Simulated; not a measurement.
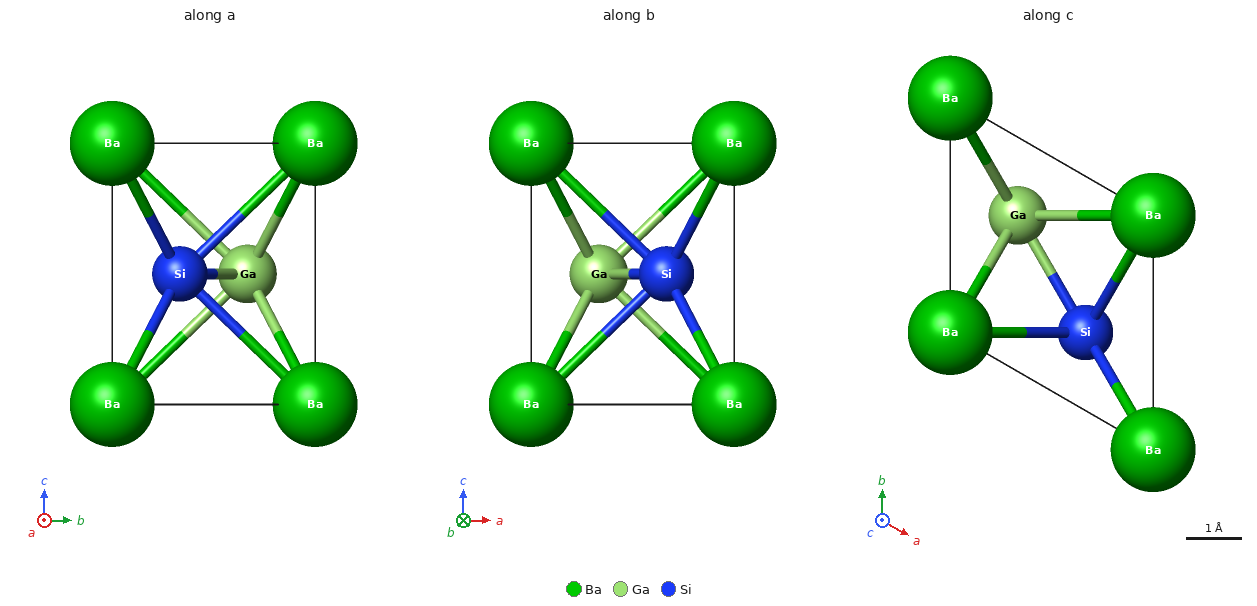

The crystal in a ball-and-stick representation, seen along the a axis, along the b axis and along the c axis. Atoms at the boundary of the conventional unit cell (the box) are drawn once for each face, edge or corner they touch.

Cell parameters: a = 4.299 Å, b = 4.299 Å, c = 4.790 Å, α = 90.00°, β = 90.00°, γ = 120.00°.

Connected in the drawing: Ba–Ga up to 3.97 Å, Ba–Si up to 4.24 Å, Ga–Si up to 3.03 Å (cut-off distances).

The composition is BaGaSi.

> What is the Hermann-Mauguin symbol of the space group?

P-6m2 (No. 187), with Ba on 1a, Ga on 1d and Si on 1f.

> Does the bonding give isolated units, chains, sheets or a framework?

With all bonds counted the structure is a three-dimensional framework. Leaving out the bonds to Ba, what remains is GaSi layers parallel to (001).

Source of the structure: a structure listed in the Materials Project. The cell was then strained or its atoms displaced on purpose. The program was used for an electronic-structure calculation on it.

Time and hardware: the PBE single point behind this (3 atoms in its input) took 8.3 s of wall time on one thread (processor not recorded). The program was a development build.
